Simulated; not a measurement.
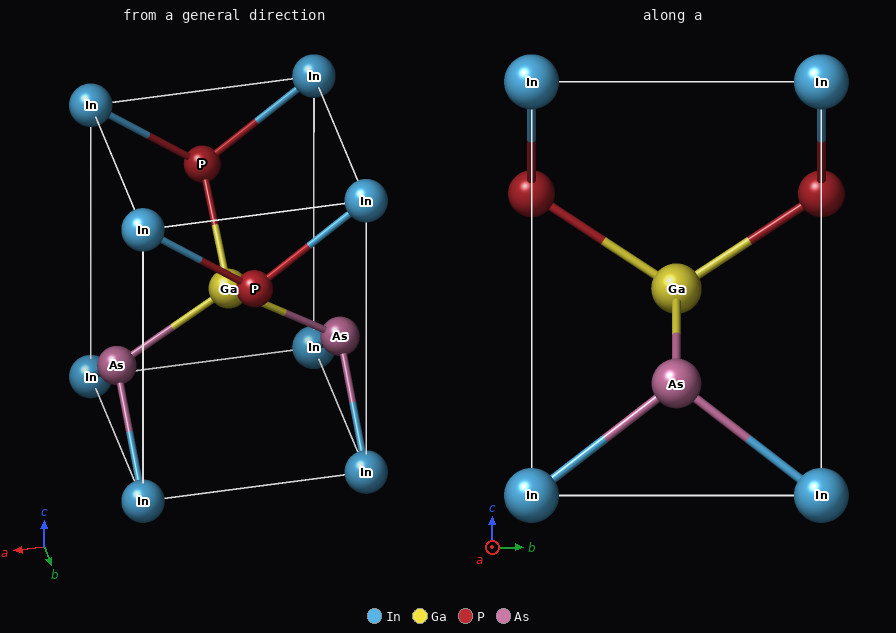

An orthographic ball-and-stick view of the structure, from a general direction and along the a axis. The wireframe shows the conventional unit cell.

Cell parameters: a = 4.08 Å, b = 4.08 Å, c = 5.82 Å, α = 90.00°, β = 90.00°, γ = 90.00°.

Q: Which compound is drawn?

A: InGaAsP. The cell holds 1 In, 1 Ga, 1 As, 1 P, counting shared atoms by their share.

Q: What is the Hermann-Mauguin symbol of the space group?

A: Pmm2 (No. 25), with In on 1a, Ga on 1d, P on 1c and As on 1b.

Q: How do the bonded atoms link up through the crystal?

A: The bonds build a three-dimensional framework.

Its origin is a structure listed in the Materials Project, with elements exchanged, so it need not be a known form of the compound. Earlier steps of the study may have refined or changed the cell and positions. It was set up as input for a calculation with the program.

The r2SCAN cell relaxation behind this (8 atoms in its input) was stopped at its time limit after 2.4 min of wall time on one thread of Arm Neoverse V2, with a peak memory of 1 GiB. The host was shared, so the time is rough. The program was a development build.
